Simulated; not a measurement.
# Mending a single-point calculation on C

System: C (8 atoms in the cell, total charge +6).
Method of run A: DFT, PBE, plane waves, PAW, no spin polarisation.

The structure derives from an entry of the Crystallography Open Database. Some settings of this run were made unusual or wrong on purpose. Text and figures count atoms from 1; the logs count them from 0 in places.

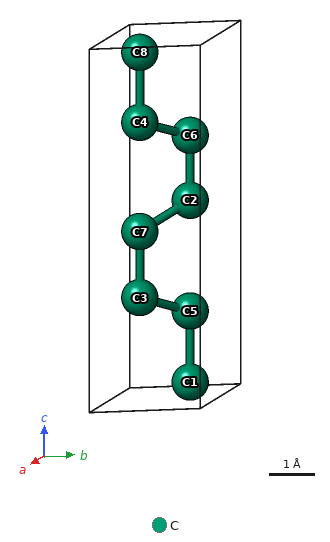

**Figure 1.** The structure as given in the input (ball-and-stick view of the cell of the calculation, seen slightly off an axis; atoms are numbered from 1 in the order of the input). Near neighbours in the crystal (not all of them lie inside the picture): C has 4 C at 1.50 to 1.64 Å.

Input file, run A:
```yaml
crystal:
  lattice:
    - [2.5115635512, 0.0, 0.0]
    - [-1.2557817756, 2.1750778385, 0.0]
    - [0.0, 0.0, 8.3607135973]
  atoms:
    - { symbol: C, position: [0.3333333333, 0.6666666667, 0.0313659012] }
    - { symbol: C, position: [0.3333333333, 0.6666666667, 0.5313659012] }
    - { symbol: C, position: [0.6666666667, 0.3333333333, 0.2903364274] }
    - { symbol: C, position: [0.6666666667, 0.3333333333, 0.772395375] }
    - { symbol: C, position: [0.3333333333, 0.6666666667, 0.226941267] }
    - { symbol: C, position: [0.3333333333, 0.6666666667, 0.7103269306] }
    - { symbol: C, position: [0.6666666667, 0.3333333333, 0.4720195524] }
    - { symbol: C, position: [0.6666666667, 0.3333333333, 0.9652486452] }
basis:
  ecutwfc: 420
kpoints:
  mp_grid: { grid: [12, 12, 4] }
hamiltonian:
  xc: pbe
scf:
  occupations: { method: gaussian, width: 0.05 }
  max_iter: 60
output:
  forces: true
  eigenvalues: true
  stress: true
total_charge: 6
```

Launched with:
```bash
dft run input.yaml --threads 2 --pin off --max-ram 5120MiB --backend cpu --events-out ev --progress --plain --runs-dir out
```

Hardware: 2 threads of Intel Xeon @ 2.50GHz (Skylake/Cascade Lake), 192 GiB of memory available, shared host.

Output, shortened to warnings, some set-up lines, iterations and results (run A):
```
Basis set: ecut = 420 eV, 885 PW (Γ), exchange–correlation on 36×36×120 points (8 copies of the dense FFT grid, shifted against one another)
Symmetry: 6 space group operations
k-points: 69 of 576 (time reversal used)
Initial density: superposition of atomic densities (neutral atoms scaled as one to the charged cell's electrons: chi_scale 0, normalization atom), corrected by the library's trained network
[...]
SCF iter   1: F=—  HF=-2070.451411 eV  |F-HF|=—  |Δ(HF+E_count)|=         —  Δρ=1.38e-1  dr2=7.61e1  ethr=1.77e-3  ⟨swp⟩=6.0  Hψ=7452  notcnv=0  defer=42
SCF iter   2: F=—  HF=-2070.108266 eV  |F-HF|=—  |Δ(HF+E_count)|=   3.43e-1  Δρ=1.29e-1  dr2=6.81e1  ethr=1.77e-3  ⟨swp⟩=2.0  Hψ=2352  notcnv=0  defer=217
SCF iter   3: F=—  HF=-2066.665882 eV  |F-HF|=—  |Δ(HF+E_count)|=    3.44e0  Δρ=3.90e-2  dr2=1.71e0  ethr=1.77e-3  ⟨swp⟩=3.7  Hψ=4021  notcnv=0  defer=204
SCF iter   4: F=—  HF=-2066.615478 eV  |F-HF|=—  |Δ(HF+E_count)|=   5.04e-2  Δρ=1.65e-2  dr2=1.42e-1  ethr=1.77e-3  ⟨swp⟩=3.1  Hψ=2972  notcnv=0  defer=188
SCF iter   5: F=—  HF=-2066.627978 eV  |F-HF|=—  |Δ(HF+E_count)|=   1.25e-2  Δρ=4.61e-3  dr2=5.10e-2  ethr=5.45e-4  ⟨swp⟩=2.8  Hψ=2113  notcnv=0  defer=188
SCF iter   6: F=—  HF=-2066.627418 eV  |F-HF|=—  |Δ(HF+E_count)|=   5.60e-4  Δρ=1.53e-3  dr2=4.51e-3  ethr=1.96e-4  ⟨swp⟩=1.0  Hψ=1282  notcnv=0  defer=187
SCF iter   7: F=—  HF=-2066.627408 eV  |F-HF|=—  |Δ(HF+E_count)|=   9.86e-6  Δρ=5.04e-4  dr2=4.13e-4  ethr=1.74e-5  ⟨swp⟩=1.0  Hψ=1264  notcnv=0  defer=187
SCF iter   8: F=—  HF=-2066.627398 eV  |F-HF|=—  |Δ(HF+E_count)|=   9.32e-6  Δρ=9.05e-5  dr2=5.59e-6  ethr=1.59e-6  ⟨swp⟩=1.9  Hψ=1459  notcnv=0  defer=187
SCF iter   9: F=—  HF=-2066.627408 eV  |F-HF|=—  |Δ(HF+E_count)|=   9.46e-6  Δρ=3.40e-5  dr2=1.43e-6  ethr=2.15e-8  ⟨swp⟩=2.6  Hψ=2279  notcnv=0  defer=187
SCF iter  10: F=-2066.627408 eV  HF=-2066.627408 eV  |F-HF|=1.21e-8  |Δ(HF+E_count)|=  4.50e-11  Δρ=6.80e-6  dr2=2.15e-8  ethr=3.85e-10  ⟨swp⟩=11.5  Hψ=8235  notcnv=0
SCF 1 converged in 10 iterations: F = -2066.627408 eV  dr2 = 2.15e-8
SCF converged after 10 iterations
Free energy (F): -2066.627408 eV
Harris-Foulkes:  -2066.627408 eV  (|F-HF|=1.21e-8)
Internal energy: -2066.621223 eV  (E = F + TS)
E sigma→0 (E₀):  -2066.624316 eV
Entropy (-TS):   -0.006185 eV (-0.773 meV/atom)
Fermi energy:    8.709334 eV
--- Per-component energies (eV) ---
  E_band       = 69.148161
  E_kinetic    = 554.826625
  E_local      = -424.132245  (includes V_loc(G=0)·N_el)
  E_nonlocal   = 192.701785
  E_hartree    = 80.847493
  E_xc         = -308.728299
  E_vxc        = -378.125959  (∫ρ·V_xc dr)
  E_paw        = -781.009764  (= ΣΔE_a)
  E_vpaw       = -37.817069  (= ΣTr[D̂ρ^β])
  E_aug_tail   = 0.000035  (compensation charges beyond the density's cutoff)
  E_ewald      = -1381.126853
  E_smearing   = -0.006185  (= −TS)
  E_closure    = -0.000000  (closes the sum)
  E_deformation_potential = 128.548942  (in the stress; not in F)
  Σ components = -2066.627408   (vs F -2066.627408, Δ=0.00e0)
--- Forces (eV/Å), atoms counted from 1 ---
  atom   1  C      0.00000000    -0.00000000     0.46465971
  atom   2  C      0.00000000    -0.00000000     0.01508203
  atom   3  C     -0.00000000     0.00000000    -0.83866439
  atom   4  C      0.00000000     0.00000000     1.54676904
  atom   5  C     -0.00000000    -0.00000000    -1.39499967
  atom   6  C      0.00000000    -0.00000000     0.99985215
  atom   7  C     -0.00000000     0.00000000    -0.65391266
  atom   8  C      0.00000000     0.00000000    -0.13875246
  max |Σ_I F_I| component: 3.38e-5 eV/Å
--- Stress (GPa, compression-positive) ---
      127.345418      -0.000000       0.000000
        0.000000     127.345418      -0.000000
        0.000000      -0.000000     122.152447
  P = ⅓ Tr σ = 125.6144 GPa (1256.144 kbar)
```

> Diagnose this run and give a change of the input that cures it.

This input holds a deliberate fault: a charge that the system can't hold (`total_charge`). So large a charge makes the cell unphysical, and its energy depends on the uniform background. The run converged all the same; its numbers are those of the faulty input and shouldn't be used.

A run of the same system that converges differs from this input as follows (lines with − go, lines with + come):
```diff
-  max_iter: 60
-total_charge: 6
```

Output, shortened to warnings, some set-up lines, iterations and results (run B):
```
Basis set: ecut = 420 eV, 885 PW (Γ), exchange–correlation on 36×36×120 points (8 copies of the dense FFT grid, shifted against one another)
Symmetry: 6 space group operations
k-points: 69 of 576 (time reversal used)
Initial density: superposition of atomic densities (neutral atoms: chi_scale 0, normalization atom), corrected by the library's trained network
[...]
SCF iter   1: F=—  HF=-2006.023769 eV  |F-HF|=—  |Δ(HF+E_count)|=         —  Δρ=4.47e-3  dr2=1.04e-2  ethr=1.77e-3  ⟨swp⟩=5.8  Hψ=8038  notcnv=0  defer=17
SCF iter   2: F=—  HF=-2006.021486 eV  |F-HF|=—  |Δ(HF+E_count)|=   2.28e-3  Δρ=1.92e-3  dr2=1.34e-3  ethr=3.25e-5  ⟨swp⟩=1.7  Hψ=2574  notcnv=0  defer=64
SCF iter   3: F=—  HF=-2006.021392 eV  |F-HF|=—  |Δ(HF+E_count)|=   9.43e-5  Δρ=3.29e-4  dr2=1.98e-5  ethr=4.19e-6  ⟨swp⟩=2.4  Hψ=2442  notcnv=0  defer=18
SCF iter   4: F=—  HF=-2006.021413 eV  |F-HF|=—  |Δ(HF+E_count)|=   2.16e-5  Δρ=7.91e-5  dr2=1.09e-6  ethr=6.19e-8  ⟨swp⟩=2.5  Hψ=2468  notcnv=0  defer=18
SCF iter   5: F=-2006.021414 eV  HF=-2006.021414 eV  |F-HF|=1.96e-8  |Δ(HF+E_count)|=   5.03e-7  Δρ=8.03e-6  dr2=3.68e-8  ethr=3.40e-9  ⟨swp⟩=2.2  Hψ=2406  notcnv=0  defer=18
SCF iter   6: F=-2006.021414 eV  HF=-2006.021414 eV  |F-HF|=4.12e-9  |Δ(HF+E_count)|=  3.89e-10  Δρ=2.81e-6  dr2=6.08e-9  ethr=1.15e-10  ⟨swp⟩=6.0  Hψ=6476  notcnv=0
SCF 1 converged in 6 iterations: F = -2006.021414 eV  dr2 = 6.08e-9
SCF converged after 6 iterations
Free energy (F): -2006.021414 eV
Harris-Foulkes:  -2006.021414 eV  (|F-HF|=4.12e-9)
Internal energy: -2006.021414 eV  (E = F + TS)
E sigma→0 (E₀):  -2006.021414 eV
Fermi energy:    15.169166 eV
--- Per-component energies (eV) ---
  E_band       = 135.967730
  E_kinetic    = 737.117135
  E_local      = -506.617309  (includes V_loc(G=0)·N_el)
  E_nonlocal   = 213.350625
  E_hartree    = 114.379076
  E_xc         = -389.470063
  E_vxc        = -483.492529  (∫ρ·V_xc dr)
  E_paw        = -793.654090  (= ΣΔE_a)
  E_vpaw       = -53.148319  (= ΣTr[D̂ρ^β])
  E_aug_tail   = 0.000065  (compensation charges beyond the density's cutoff)
  E_ewald      = -1381.126853
  E_smearing   = -0.000000  (= −TS)
  E_closure    = -0.000000  (closes the sum)
  Σ components = -2006.021414   (vs F -2006.021414, Δ=0.00e0)
--- Forces (eV/Å), atoms counted from 1 ---
  atom   1  C      0.00000000    -0.00000000    -0.20018568
  atom   2  C      0.00000000    -0.00000000    -0.25765666
  atom   3  C     -0.00000000     0.00000000    -1.72202595
  atom   4  C      0.00000000     0.00000000     1.55640951
  atom   5  C     -0.00000000    -0.00000000    -1.26824644
  atom   6  C      0.00000000    -0.00000000     1.80734186
  atom   7  C      0.00000000     0.00000000    -0.56764613
  atom   8  C      0.00000000     0.00000000     0.65200496
  max |Σ_I F_I| component: 4.52e-6 eV/Å
--- Stress (GPa, compression-positive) ---
        0.093894       0.000000      -0.000000
       -0.000000       0.093894       0.000000
       -0.000000       0.000000       4.660249
  P = ⅓ Tr σ = 1.6160 GPa (16.160 kbar)
```

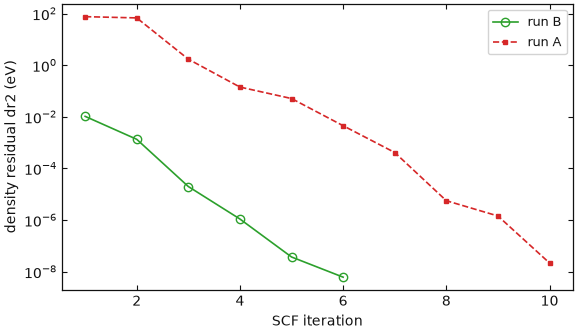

**Figure 2.** Convergence of the two runs: density residual dr2 against the SCF iteration. Run B takes 6 iterations in all, and run A takes 10.

The two runs side by side:

| quantity | run A | run B |
| --- | --- | --- |
| outcome | converged | converged |
| free energy per atom (eV) | −258.3284 | −250.7527 |
| energy per atom, smearing taken to zero (eV) | −258.3280 | −250.7527 |
| gap on the mesh (eV) | 0.00 | 3.34 |
| pressure (GPa) | 125.61 | 1.62 |
| largest force (eV/Å) | 1.547 | 1.807 |
| SCF iterations | 10 | 6 |
| irreducible k-points | 69 | 69 |
| plane waves at Γ | 885 | 885 |
| wall time (shared host) | 4.6 s | 4.7 s |

The total energies belong to different systems, so their difference says nothing on which is more stable or more accurate. A gap of 3.34 eV opens on the mesh, where run A has none. The pressure goes from 125.61 to 1.62 GPa. The largest force goes from 1.547 to 1.807 eV/Å. A charged cell is computed with a uniform neutralising background, so its energy and pressure depend on the cell and aren't those of a real crystal. The SCF takes 6 iterations against 10.
